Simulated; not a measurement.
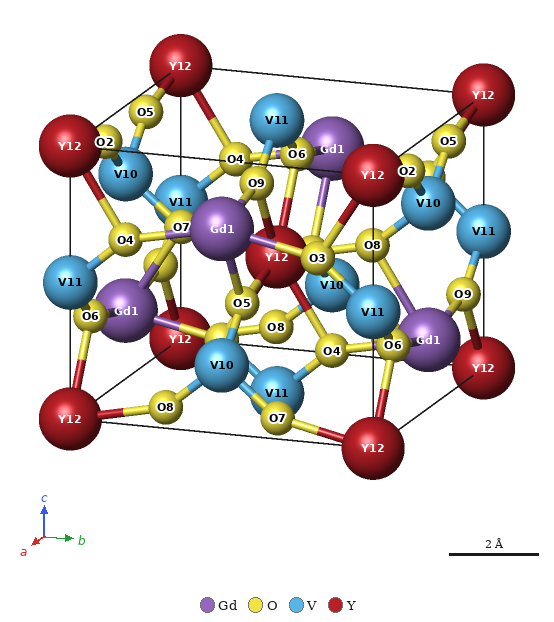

*The starting structure (ball-and-stick view of the cell 2 times as large as that of the calculation, set on its symmetry axes, seen slightly off an axis; atoms are numbered from 1 in the order of the input). An atom can appear more than once, as a periodic image.*

GdYV₂O₈: geometry relaxation (part 1 of 3)

System: GdYV₂O₈ (I-4m2, 12 atoms in the cell).
Method: DFT PBEsol, scalar-relativistic, plane waves, PAW, spin-polarised.

The structure derives from a Materials Project entry. Figures and captions count atoms from 1; the log counts them from 0 in places.

Output
```
Gd: projections on atomic orbitals take those of the free atom [Kr 4d10] 4f7 5s2 5p6 5d1 6s2, of charge +0.00 (hamiltonian.pseudopotentials.projection_atoms); the dataset's partial waves leave at most 2.5e-4 of an orbital's norm unspanned inside its sphere
Engine: dft, aarch64-unknown-linux-gnu
Pseudopotentials: kind: paw
Pseudopotential: Gd, paw, valence charge 18, recommended cutoff 420 eV (normal), Gd.paw
Pseudopotential: O, paw, valence charge 6, recommended cutoff 420 eV (normal), O.paw
Pseudopotential: V, paw, valence charge 13, recommended cutoff 420 eV (normal), V.paw
Pseudopotential: Y, paw, valence charge 11, recommended cutoff 420 eV (normal), Y.paw
Functional definition: PBEsol
  exchange = pbesol_x
  correlation = pbesol_c
Crystal: 12 atoms, lattice volume = 170.131 Å³
Basis set: ecut = 420 eV, 3275 PW (Γ), exchange–correlation on 90×90×90 points (8 copies of the dense FFT grid, shifted against one another)
Bands: 68, of which v1, the nominal top of the filled ones, is band 52 counted from 1 (51 counted from 0)
Symmetry: 8 space group operations
Space group: I-4m2 (ITA 119), of the structure as read, at distance tolerance 5.5e-5 Å
Magnetic group: BNS 119.315 (UNI 975), of the structure as read, at distance tolerance 5.5e-5 Å
k-points: 13 of 64 (time reversal used)
Non-local potential: Gd, projectors of the file, l = 0: 3, l = 1: 2, l = 2: 2, l = 3: 3
Non-local potential: O, projectors of the file, l = 0: 2, l = 1: 2, l = 2: 1
Non-local potential: V, projectors of the file, l = 0: 3, l = 1: 2, l = 2: 3, l = 3: 1
Non-local potential: Y, projectors of the file, l = 0: 3, l = 1: 2, l = 2: 2, l = 3: 1
PAW form: soft (Blöchl's): semilocal exchange-correlation on the pseudo side does not see the compensation charge
PAW frozen core: Gd, regenerated for the run's functional, and the local potential with it (the file was generated under x = pbe(κ = 0.804, μ = 0.2195149727645171), c = pbe(β = 0.06672455060314922))
PAW frozen core: O, regenerated for the run's functional, and the local potential with it (the file was generated under x = pbe(κ = 0.804, μ = 0.2195149727645171), c = pbe(β = 0.06672455060314922))
PAW frozen core: V, regenerated for the run's functional, and the local potential with it (the file was generated under x = pbe(κ = 0.804, μ = 0.2195149727645171), c = pbe(β = 0.06672455060314922))
PAW frozen core: Y, regenerated for the run's functional, and the local potential with it (the file was generated under x = pbe(κ = 0.804, μ = 0.2195149727645171), c = pbe(β = 0.06672455060314922))
PAW one-centre angular grid: Gd, 590 points (default); XC on 64 Gauss nodes
PAW one-centre angular grid: O, 110 points (default); XC on 64 Gauss nodes
PAW one-centre angular grid: V, 590 points (default); XC on 64 Gauss nodes
PAW one-centre angular grid: Y, 590 points (default); XC on 64 Gauss nodes
Initial density: superposition of atomic densities (chi_scale 0.1, normalization cell, long waves kept (reshape's long-wave potential 0.02 eV rms))
Starting moments: Σ|m| = 7.51 μB on 1 of 12 sites
Initial wavefunctions: pseudopotential atomic-orbital guess
Functional: x = pbesol(κ = 0.804, μ = 0.12345679012345678), c = pbesol(β = 0.046)
SCF iter   1: F=—  HF=-23298.543341 eV  |F-HF|=—  |Δ(HF+E_count)|=         —  Δρ=3.59e-2 (↑3.59e-2 ↓2.97e-2)  dr2=9.31e0  dr2_m=1.48e-1  M=7.000 μB ∫|m|=7.008 μB  β_m=0.30  ethr=3.10e-3  ⟨swp⟩=5.5  Hψ=6061  notcnv=0
Mixer restart at iter 1: flushing history
preconditioner: auto → Resta (q_TF=auto, 2.509 Å⁻¹)  ε∞=6.1  [insulator: Δε(μ)=0.590 eV  Ē_g=11.489 eV  σ=0.100 eV  W_gap=1.00  n_scr=46 (ndim 8)  ℏωp=25.9 eV  f_vac=0.000  D(μ)=0.00/eV (n_scr^D=0)  ε∞_Penn≈6.1]
spin=Collinear: Resta preconditioning applied to the charge; magnetization (m = ρ↑ − ρ↓) channel mixes plain (no charge-response kernel on spin).
SCF iter   2: F=—  HF=-23297.151695 eV  |F-HF|=—  |Δ(HF+E_count)|=    1.39e0  Δρ=2.26e-2 (↑2.26e-2 ↓1.98e-2)  dr2=3.68e0  dr2_m=1.07e-1  M=7.000 μB ∫|m|=7.009 μB  β_m=0.47  ethr=3.10e-3  ⟨swp⟩=2.6  Hψ=3649  notcnv=0  defer=218
SCF iter   3: F=—  HF=-23296.413962 eV  |F-HF|=—  |Δ(HF+E_count)|=   7.38e-1  Δρ=1.24e-2 (↑1.23e-2 ↓1.24e-2)  dr2=1.17e0  dr2_m=3.86e-2  M=7.000 μB ∫|m|=7.014 μB  β_m=0.51  ethr=3.10e-3  ⟨swp⟩=2.7  Hψ=3316  notcnv=0  defer=228
SCF iter   4: F=—  HF=-23296.432511 eV  |F-HF|=—  |Δ(HF+E_count)|=   1.85e-2  Δρ=1.02e-2 (↑8.99e-3 ↓1.02e-2)  dr2=7.18e-1  dr2_m=1.30e-2  M=7.000 μB ∫|m|=7.015 μB  β_m=0.48  ethr=1.13e-3  ⟨swp⟩=3.1  Hψ=3209  notcnv=0  defer=215
SCF iter   5: F=—  HF=-23296.443823 eV  |F-HF|=—  |Δ(HF+E_count)|=   1.13e-2  Δρ=4.47e-3 (↑2.79e-3 ↓4.47e-3)  dr2=8.47e-2  dr2_m=3.18e-3  M=7.000 μB ∫|m|=7.020 μB  β_m=0.70  ethr=6.97e-4  ⟨swp⟩=3.0  Hψ=3153  notcnv=0  defer=215
SCF iter   6: F=—  HF=-23296.506573 eV  |F-HF|=—  |Δ(HF+E_count)|=   6.28e-2  Δρ=1.62e-3 (↑9.95e-4 ↓1.62e-3)  dr2=1.41e-2  dr2_m=4.94e-4  M=7.000 μB ∫|m|=7.025 μB  β_m=0.73  ethr=8.23e-5  ⟨swp⟩=2.0  Hψ=3329  notcnv=0  defer=214
SCF iter   7: F=—  HF=-23296.509260 eV  |F-HF|=—  |Δ(HF+E_count)|=   2.69e-3  Δρ=1.21e-3 (↑1.21e-3 ↓1.06e-3)  dr2=1.09e-2  dr2_m=3.93e-5  M=7.000 μB ∫|m|=7.027 μB  β_m=0.62  ethr=1.37e-5  ⟨swp⟩=2.0  Hψ=3054  notcnv=0  defer=223
SCF iter   8: F=—  HF=-23296.508511 eV  |F-HF|=—  |Δ(HF+E_count)|=   7.48e-4  Δρ=4.16e-4 (↑3.66e-4 ↓4.16e-4)  dr2=1.10e-3  dr2_m=1.02e-5  M=7.000 μB ∫|m|=7.027 μB  β_m=0.67  ethr=1.06e-5  ⟨swp⟩=2.2  Hψ=2799  notcnv=0  defer=222
SCF iter   9: F=—  HF=-23296.509024 eV  |F-HF|=—  |Δ(HF+E_count)|=   5.13e-4  Δρ=1.93e-4 (↑1.33e-4 ↓1.93e-4)  dr2=2.00e-4  dr2_m=2.52e-6  M=7.000 μB ∫|m|=7.026 μB  β_m=0.80  ethr=1.06e-6  ⟨swp⟩=2.0  Hψ=2845  notcnv=0  defer=222
SCF iter  10: F=—  HF=-23296.509094 eV  |F-HF|=—  |Δ(HF+E_count)|=   6.98e-5  Δρ=4.74e-5 (↑4.74e-5 ↓4.23e-5)  dr2=1.58e-5  dr2_m=7.15e-7  M=7.000 μB ∫|m|=7.026 μB  β_m=0.90  ethr=1.94e-7  ⟨swp⟩=2.0  Hψ=2957  notcnv=0  defer=222
SCF iter  11: F=—  HF=-23296.509071 eV  |F-HF|=—  |Δ(HF+E_count)|=   2.36e-5  Δρ=2.40e-5 (↑2.40e-5 ↓2.07e-5)  dr2=4.33e-6  dr2_m=3.11e-8  M=7.000 μB ∫|m|=7.026 μB  β_m=0.78  ethr=1.53e-8  ⟨swp⟩=2.0  Hψ=2718  notcnv=0  defer=222
SCF iter  12: F=—  HF=-23296.509071 eV  |F-HF|=—  |Δ(HF+E_count)|=   6.69e-8  Δρ=1.34e-5 (↑1.34e-5 ↓1.30e-5)  dr2=1.28e-6  dr2_m=6.58e-10  M=7.000 μB ∫|m|=7.026 μB  β_m=0.75  ethr=4.21e-9  ⟨swp⟩=2.0  Hψ=3033  notcnv=0  defer=222
SCF iter  13: F=—  HF=-23296.509071 eV  |F-HF|=—  |Δ(HF+E_count)|=   2.46e-8  Δρ=2.89e-6 (↑2.77e-6 ↓2.89e-6)  dr2=6.56e-8  dr2_m=1.02e-9  M=7.000 μB ∫|m|=7.026 μB  β_m=0.84  ethr=1.25e-9  ⟨swp⟩=2.3  Hψ=2566  notcnv=0  defer=222
SCF iter  14: F=-23296.509071 eV  HF=-23296.509071 eV  |F-HF|=1.22e-8  |Δ(HF+E_count)|=   4.64e-8  Δρ=1.99e-6 (↑1.99e-6 ↓1.95e-6)  dr2=2.86e-8  dr2_m=1.63e-10  M=7.000 μB ∫|m|=7.026 μB  ethr=6.37e-11  ⟨swp⟩=10.4  Hψ=7388  notcnv=0
SCF 1 converged in 14 iterations: F = -23296.509071 eV  dr2 = 2.86e-8
  greatest PAW one-centre occupation: 1.000 electrons in one spin orbital (limit 2), on the V atom at site 9 (counted from 0), in its partial waves of l = 0
relax step   1: F+E_penalty+E_count = -23296.50907070 eV  Δ(F+E_penalty+E_count) = +0.000e0 eV  max|allowed force component| = 8.043e-1 eV/Å  Δτ_max = 0.0000 Å  P = -9.737 GPa  Ω = 170.131 Å³  (14 SCF iters, dr2 threshold 1.00e-7 eV, accepted)
Crystal: 12 atoms, lattice volume = 157.148 Å³
Basis set: ecut = 420 eV, 3047 PW (Γ), exchange–correlation on 90×90×90 points (8 copies of the dense FFT grid, shifted against one another)
Initial density: handed on by an earlier stage of this run
Starting moments: Σ|m| = 7.51 μB on 1 of 12 sites; this step starts from the density that it was given
Initial wavefunctions: those handed on with the density
iter 1 solved again at ethr=1.97e-4 eV; its pass at ethr=3.10e-3 eV (dr2=2.03e-1 eV) is discarded
SCF iter   1: F=—  HF=-23296.795888 eV  |F-HF|=—  |Δ(HF+E_count)|=         —  Δρ=8.31e-3 (↑7.64e-3 ↓8.31e-3)  dr2=2.03e-1  dr2_m=5.37e-2  M=7.000 μB ∫|m|=7.040 μB  β_m=0.30  ethr=1.97e-4  ⟨swp⟩=1.1  Hψ=8386  notcnv=0
preconditioner: auto → Resta (q_TF=auto, 2.543 Å⁻¹)  ε∞=5.9  [insulator: Δε(μ)=2.898 eV  Ē_g=12.161 eV  σ=0.100 eV  W_gap=1.00  n_scr=46 (ndim 8)  ℏωp=27.0 eV  f_vac=0.059  D(μ)=0.00/eV (n_scr^D=0)  ε∞_Penn≈5.9]
spin=Collinear: Resta preconditioning applied to the charge; magnetization (m = ρ↑ − ρ↓) channel mixes plain (no charge-response kernel on spin).
SCF iter   2: F=—  HF=-23296.780734 eV  |F-HF|=—  |Δ(HF+E_count)|=   1.52e-2  Δρ=5.28e-3 (↑4.99e-3 ↓5.28e-3)  dr2=6.27e-2  dr2_m=2.78e-2  M=7.000 μB ∫|m|=7.037 μB  β_m=0.39  ethr=1.97e-4  ⟨swp⟩=2.0  Hψ=2119  notcnv=0
SCF iter   3: F=—  HF=-23296.778904 eV  |F-HF|=—  |Δ(HF+E_count)|=   1.83e-3  Δρ=3.42e-3 (↑3.22e-3 ↓3.42e-3)  dr2=3.48e-2  dr2_m=1.17e-2  M=7.000 μB ∫|m|=7.033 μB  β_m=0.65  ethr=6.08e-5  ⟨swp⟩=2.0  Hψ=2119  notcnv=0
SCF iter   4: F=—  HF=-23296.775825 eV  |F-HF|=—  |Δ(HF+E_count)|=   3.08e-3  Δρ=4.93e-4 (↑4.93e-4 ↓4.61e-4)  dr2=2.27e-3  dr2_m=2.79e-5  M=7.000 μB ∫|m|=7.026 μB  β_m=0.73  ethr=3.37e-5  ⟨swp⟩=2.1  Hψ=3191  notcnv=0
SCF iter   5: F=—  HF=-23296.775918 eV  |F-HF|=—  |Δ(HF+E_count)|=   9.26e-5  Δρ=2.42e-4 (↑2.30e-4 ↓2.42e-4)  dr2=4.28e-4  dr2_m=1.33e-5  M=7.000 μB ∫|m|=7.025 μB  β_m=0.83  ethr=2.20e-6  ⟨swp⟩=2.0  Hψ=2554  notcnv=0  defer=2
SCF iter   6: F=—  HF=-23296.776186 eV  |F-HF|=—  |Δ(HF+E_count)|=   2.68e-4  Δρ=2.53e-4 (↑2.53e-4 ↓2.26e-4)  dr2=3.78e-4  dr2_m=3.11e-6  M=7.000 μB ∫|m|=7.025 μB  β_m=0.71  ethr=4.15e-7  ⟨swp⟩=2.0  Hψ=3040  notcnv=0  defer=2
SCF iter   7: F=—  HF=-23296.776173 eV  |F-HF|=—  |Δ(HF+E_count)|=   1.29e-5  Δρ=1.55e-4 (↑1.54e-4 ↓1.55e-4)  dr2=1.71e-4  dr2_m=3.86e-7  M=7.000 μB ∫|m|=7.025 μB  β_m=0.61  ethr=3.67e-7  ⟨swp⟩=2.5  Hψ=2973  notcnv=0  defer=2
SCF iter   8: F=—  HF=-23296.776167 eV  |F-HF|=—  |Δ(HF+E_count)|=   6.11e-6  Δρ=3.23e-5 (↑2.93e-5 ↓3.23e-5)  dr2=5.62e-6  dr2_m=2.82e-7  M=7.000 μB ∫|m|=7.025 μB  β_m=0.62  ethr=1.66e-7  ⟨swp⟩=1.5  Hψ=2156  notcnv=0  defer=2
SCF iter   9: F=-23296.776173 eV  HF=-23296.776172 eV  |F-HF|=9.60e-7  |Δ(HF+E_count)|=   4.70e-6  Δρ=1.37e-5 (↑1.37e-5 ↓1.14e-5)  dr2=1.04e-6  dr2_m=1.34e-8  M=7.000 μB ∫|m|=7.025 μB  ethr=1.17e-9  ⟨swp⟩=7.0  Hψ=8030  notcnv=0
SCF 2 converged in 9 iterations: F = -23296.776173 eV  dr2 = 1.04e-6
[... from here on the iterations of each SCF are left out, up to the last one ...]
relax step   2: F+E_penalty+E_count = -23296.77617286 eV  Δ(F+E_penalty+E_count) = -2.671e-1 eV  max|allowed force component| = 6.951e-1 eV/Å  Δτ_max = 0.0246 Å  P = +1.239 GPa  Ω = 157.148 Å³  energy of the carried Pulay correction = +5.044e-2 eV  (9 SCF iters, dr2 threshold 1.20e-6 eV, accepted)
Crystal: 12 atoms, lattice volume = 160.583 Å³
Basis set: ecut = 420 eV, 3111 PW (Γ), exchange–correlation on 90×90×90 points (8 copies of the dense FFT grid, shifted against one another)
preconditioner: auto → Resta (q_TF=auto, 2.534 Å⁻¹)  ε∞=5.9  [insulator: Δε(μ)=2.890 eV  Ē_g=12.094 eV  σ=0.100 eV  W_gap=1.00  n_scr=46 (ndim 8)  ℏωp=26.7 eV  f_vac=0.089  D(μ)=0.00/eV (n_scr^D=0)  ε∞_Penn≈5.9]
spin=Collinear: Resta preconditioning applied to the charge; magnetization (m = ρ↑ − ρ↓) channel mixes plain (no charge-response kernel on spin).
SCF 3 converged in 11 iterations: F = -23296.870376 eV  dr2 = 3.50e-9
relax step   3: F+E_penalty+E_count = -23296.87037642 eV  Δ(F+E_penalty+E_count) = -9.420e-2 eV  max|allowed force component| = 1.133e-1 eV/Å  Δτ_max = 0.0307 Å  P = +0.061 GPa  Ω = 160.583 Å³  energy of the carried Pulay correction = +3.671e-2 eV  (11 SCF iters, dr2 threshold 1.20e-6 eV, accepted)
Crystal: 12 atoms, lattice volume = 160.530 Å³
Basis set: ecut = 420 eV, 3127 PW (Γ), exchange–correlation on 90×90×90 points (8 copies of the dense FFT grid, shifted against one another)
preconditioner: auto → Resta (q_TF=auto, 2.534 Å⁻¹)  ε∞=5.9  [insulator: Δε(μ)=2.917 eV  Ē_g=12.120 eV  σ=0.100 eV  W_gap=1.00  n_scr=46 (ndim 8)  ℏωp=26.7 eV  f_vac=0.085  D(μ)=0.00/eV (n_scr^D=0)  ε∞_Penn≈5.9]
spin=Collinear: Resta preconditioning applied to the charge; magnetization (m = ρ↑ − ρ↓) channel mixes plain (no charge-response kernel on spin).
SCF 4 converged in 5 iterations: F = -23296.873781 eV  dr2 = 2.02e-7
relax step   4: F+E_penalty+E_count = -23296.87378081 eV  Δ(F+E_penalty+E_count) = -3.404e-3 eV  max|allowed force component| = 2.311e-2 eV/Å  Δτ_max = 0.0034 Å  P = -0.091 GPa  Ω = 160.530 Å³  energy of the carried Pulay correction = +3.692e-2 eV  (5 SCF iters, dr2 threshold 1.04e-6 eV, accepted)
Basis set: ecut = 420 eV, 3127 PW (Γ), exchange–correlation on 80×80×80 points (8 copies of the dense FFT grid, shifted against one another)
Initial wavefunctions: pseudopotential atomic-orbital guess (no wavefunctions were taken with the density)
spin=Collinear: Resta preconditioning applied to the charge; magnetization (m = ρ↑ − ρ↓) channel mixes plain (no charge-response kernel on spin).
SCF 5 converged in 6 iterations: F = -23296.846998 eV  dr2 = 5.78e-9
```

Cost: the PBEsol cell relaxation behind this (12 atoms in its input) needed 46 s of wall time on 8 threads of Arm Neoverse V1, with a peak memory of 0.98 GiB. The command was `dft run input.yaml --threads 8 --pin off --max-ram 14336MiB --backend cpu --events-out ev --progress --plain --runs-dir out`. The host was shared, and the program was a development build.
